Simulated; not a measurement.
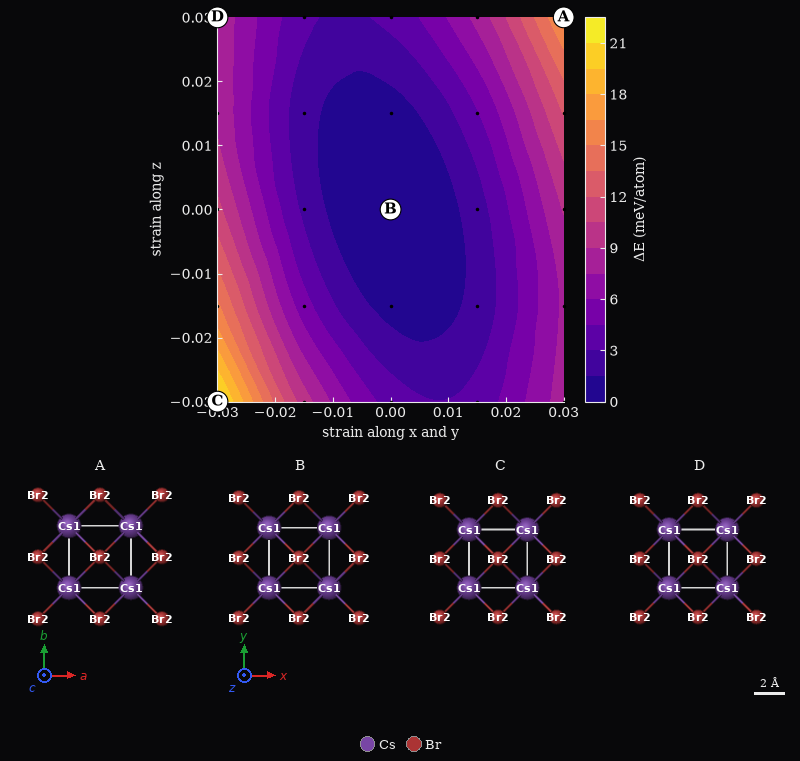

A scan of crystalline CsBr (Pm-3m): the cell is strained equally along x and y and separately along z, with the atoms kept at their fractional coordinates. x, y and z are the Cartesian axes of the input. The map is interpolated between the computed points (dots). The lettered frames are marked on it. A ball-and-stick model of the cell of the calculation, seen along the c axis.

Computed with an electronic-structure code, DFT LDA, scalar-relativistic, plane waves, PAW. (plane-wave cutoff 420 eV; k-point mesh 6 × 6 × 6; occupations gaussian; smearing width 0.05 eV; no spin polarisation). Energies (free energies at the smearing named) are counted from the relaxed crystal.

> Describe the energy landscape.

In pairs of (strain along x and y; strain along z): the lowest computed point lies at (0.000, 0.000) (0.0 meV/atom), the highest at (−0.030, −0.030) (21.8 meV/atom). The valley is tilted: raising the in-plane strain is made harder by raising the strain along z (cross term 0.44 of the geometric mean of the two curvatures). Over the ranges scanned the energy rises more along the first axis, the in-plane strain. The pressure runs from −1.5 GPa at (0.030, 0.030) to 2.5 GPa at (−0.030, −0.030). The frames lie at A (0.030, 0.030): 16.6 meV/atom, B (0.000, 0.000): 0.0 meV/atom, C (−0.030, −0.030): 21.8 meV/atom, D (−0.030, 0.030): 8.5 meV/atom.

Run times: 25 of the runs behind this (LDA single point; inputs of 2 atoms) took 1.9 to 4.4 s of wall time each (median 3.1 s), on one thread (processor not recorded). The program was a development build.
